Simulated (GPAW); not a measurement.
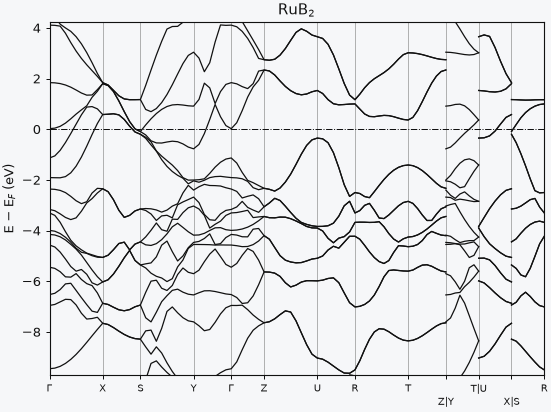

Band structure of RuB2, space group Pmmn, 6 atoms in the cell (a = 2.87 Å, b = 4.64 Å, c = 4.04 Å, α = 90.00°, β = 90.00°, γ = 90.00°). Method: r2SCAN, GPAW PAW data sets (gpaw-data 1.2.1), no spin polarisation, no spin-orbit coupling, 6×4×5 k mesh, 800 eV cutoff, Fermi-Dirac smearing of 0.05 eV (GPAW 26.7.0). Energies are counted from the Fermi level.

A metal: bands cross the Fermi level along this path. At T the nearest levels lie 1.41 eV below and 0.37 eV above the Fermi level.

The k mesh is coarse (spacing up to 0.37 Å⁻¹), so the values aren't converged. The PAW data sets were made with another functional. Bands are joined in order of energy, so crossings between the computed points show as kinks or gaps. In reduced coordinates of the cell that was run, X is (−0.5, 0, 0), S is (−0.5, 0, −0.5), Y is (0, 0, −0.5), Z is (0, −0.5, 0), U is (−0.5, −0.5, 0), R is (−0.5, −0.5, −0.5) and T is (0, −0.5, −0.5).

Timing: the r2SCAN band structure behind this (6 atoms in its input) took 7 min of wall time on one thread of Arm Neoverse V2. The host was shared with other jobs.
